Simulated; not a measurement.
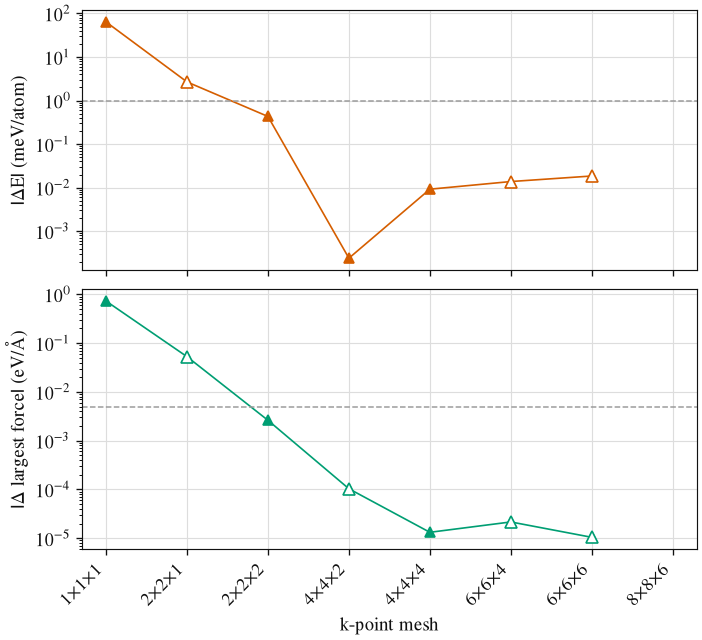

Convergence test: the k-point mesh is varied and all else is held.
SiO2 (C2, 9 atoms in the cell); the program, DFT PBE, scalar-relativistic, plane waves, PAW; cutoff 420 eV, Gaussian smearing of 0.02 eV.
ΔE is the free energy less its value at the densest setting, 8×8×6.
Dashed lines or grey bands mark the tolerance: 1 meV/atom and 0.005 eV/Å.
On logarithmic panels, open markers lie below the reference value and filled ones above.
The atoms sit off their equilibrium sites.

### From which setting is the free energy converged to 1 meV/atom?

The free energy is within 1 meV/atom of the densest setting's value from 2×2×2 on. It is off by 64 meV/atom at 1×1×1 and 2.7 meV/atom at 2×2×1. The system has a gap, so the error falls steeply with the mesh.

### How does the largest force behave (tolerance 0.005 eV/Å)?

The largest force is within 0.005 eV/Å of the densest setting's value from 2×2×2 on. It is off by 0.73 eV/Å at 1×1×1 and 0.053 eV/Å at 2×2×1.

Run times: 8 timed runs behind this (PBE single point; inputs of 9 atoms) took 1.4 to 32 s of wall time each (median 5.9 s), on 2 threads of Intel Xeon at 2.5 GHz (Skylake/Cascade Lake). The hosts were shared, and the program was a development build.
